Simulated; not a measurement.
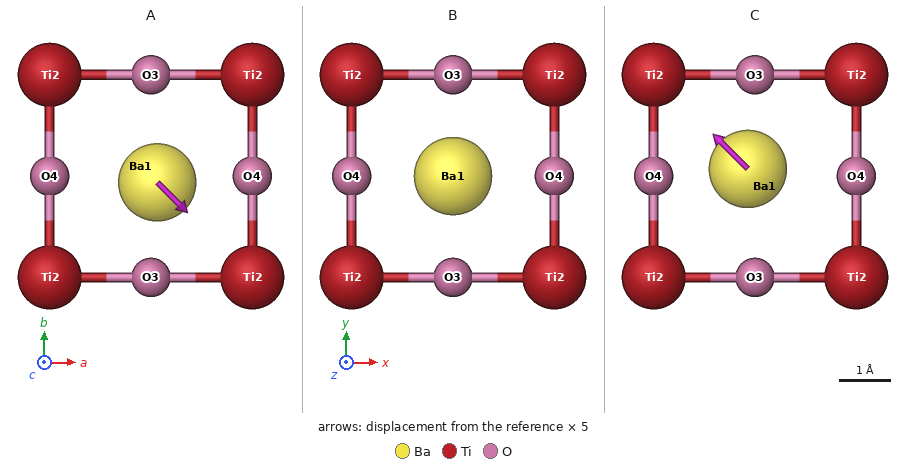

A scan of crystalline BaTiO₃ (Pm-3m): the whole Ba sublattice is shifted rigidly, along Cartesian [1 -1 0], all else fixed. Style: ball-and-stick. Shown: the cell of the calculation, along the c axis. Purple arrows: displacements from the reference.

Method: DFT PBE, scalar-relativistic, plane waves, PAW. Set-up: plane-wave cutoff 420 eV; k-point mesh 8 × 8 × 8; occupations gaussian; smearing width 0.05 eV; no spin polarisation. Energies (free energies at the smearing named) are counted from the relaxed crystal.

**Rank the frames from lowest to highest energy.**

Lowest first: B (the displacement 0.00 Å, 0.0 meV/cell), A (the displacement 0.175 Å, 88.8 meV/cell), C (the displacement −0.20 Å, 117.0 meV/cell). Over the whole scan: of the computed points the lowest is at the displacement 0.00 Å, 0.0 meV/cell. At the ends of the scan the energy is 117.0 meV/cell (−0.20 Å) and 117.0 meV/cell (0.20 Å). The curvature at zero is about 5.6 eV/Å² per cell. The well is symmetric. The distortion takes the space group from Pm-3m to Amm2.

Time and hardware: 8 of the runs behind this (PBE single point; inputs of 5 atoms) took 4.6 to 24 s of wall time each (median 18 s), on one thread of Arm Neoverse V2. The hosts were shared with other jobs. The program was a development build.
